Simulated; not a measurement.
Geometry relaxation, with input and output: Cd8H4C2S8O (part 5 of 5)

The same run, continued: Cd8H4C2S8O (slab, 23 atoms in the cell); DFT PBE, scalar-relativistic, plane waves, PAW, no spin polarisation; cutoff 420 eV, 2×3×1 k-mesh, Gaussian smearing of 0.05 eV. The structure derives from an entry of the Crystallography Open Database. The input holds or restrains some coordinates. It belongs to a series of runs on one base structure; here: 1 MeCHO a cell, donor, over a bridge Cd-Cd site.

Geometry of the input (Å; fractional positions):
```
8.3810  0.0000  0.0000
0.0000  5.9263  0.0000
0.0000  0.0000  27.5253
Cd 0.2500  0.5000  0.2906
Cd 0.7500  0.5000  0.2906
S  0.5000  0.2500  0.2906
S  0.0000  0.2500  0.2906
Cd 0.5000  0.0000  0.3668
Cd 0.0000  0.0000  0.3668
S  0.7500  0.7500  0.3668
S  0.2500  0.7500  0.3668
Cd 0.7500  0.5026  0.4461
Cd 0.2500  0.5026  0.4461
S  0.0000  0.2532  0.4429
S  0.5000  0.2532  0.4429
Cd 0.0000  -0.0629  0.5033
Cd 0.5000  -0.0629  0.5033
S  0.2500  0.7336  0.5238
S  0.7500  0.7336  0.5238
C  0.7087  -0.0461  0.6905
C  0.8079  -0.0864  0.6463
O  0.7500  -0.0629  0.6059
H  0.7814  -0.0756  0.7236
H  0.6053  -0.1632  0.6907
H  0.6650  0.1307  0.6907
H  0.9318  -0.1367  0.6499
```

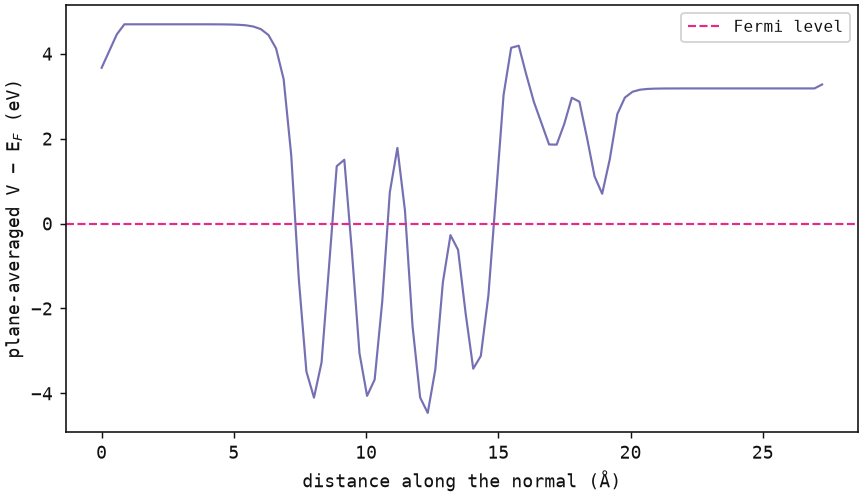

Figure 1. Plane average of the electrostatic potential energy of an electron across the cell, from the Fermi level. The vacuum level lies 3.18 eV above the Fermi level on the upper side and 4.69 eV on the lower.

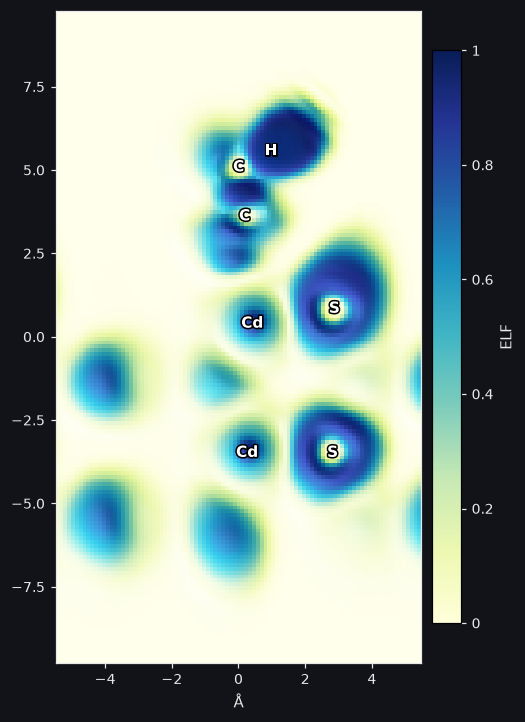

Figure 2. Electron localisation function on the (110) plane of the calculation cell, a cut from vacuum to vacuum. The section cuts through Cd, S, C and H sites. C–H (1.10 Å): the ELF climbs to about 1 towards the hydrogen, as it does in any bond to H; a covalent bond by its length. C–C (1.50 Å): the ELF peaks at about 0.95 between the atoms (a shared electron pair). Cd–S (2.57 Å): the ELF is about 0.30 at the midpoint. The strong features right at Cd lie inside the PAW spheres (semicore, d or f shells) and say nothing about bonding. In a PAW calculation such maps are meaningful between the atoms, not at the nuclei.

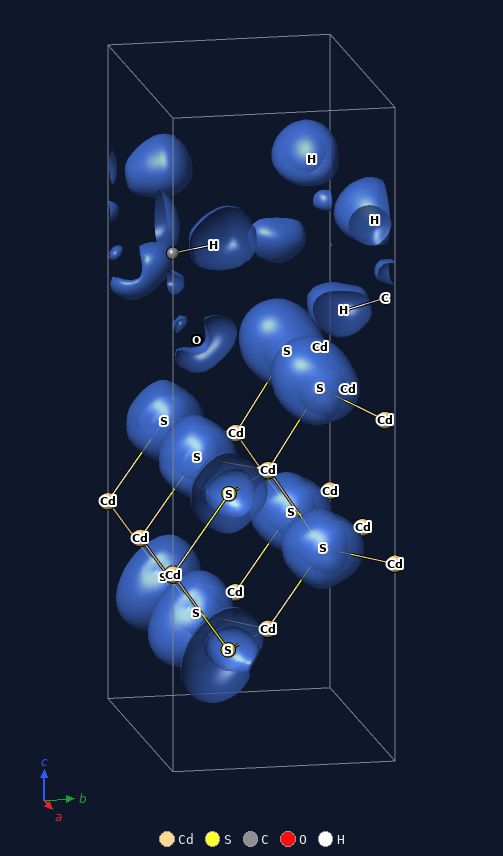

Figure 3. Isosurface of the electron localisation function at 0.8 (blue), seen slightly off an axis. Only the valence region is drawn (cores and ρ < 0.01 e/Å³ removed). Sticks mark near contacts. Counts are for one cell; the picture repeats the cell along the surface. Along the contacts the grid gives the following. C–H (1.09 Å): the ELF climbs to about 1 towards the hydrogen (a covalent bond by its length). C–O (1.22 Å): the ELF peaks at about 0.85 between the atoms (inside overlapping PAW spheres, so only a guide) (a multiple bond by its length, whose ELF region spreads away from the axis).

The PBE relaxation behind this (23 atoms in its input) needed 14 min of wall time on 4 threads of AMD EPYC 7R13 (Zen 3), with a peak memory of 3.2 GiB. The command was `dft run input.yaml --threads 4 --pin off --max-ram 12288MiB --backend cpu --events-out ev --progress --plain --runs-dir out`. The host was shared, and the program was a development build.
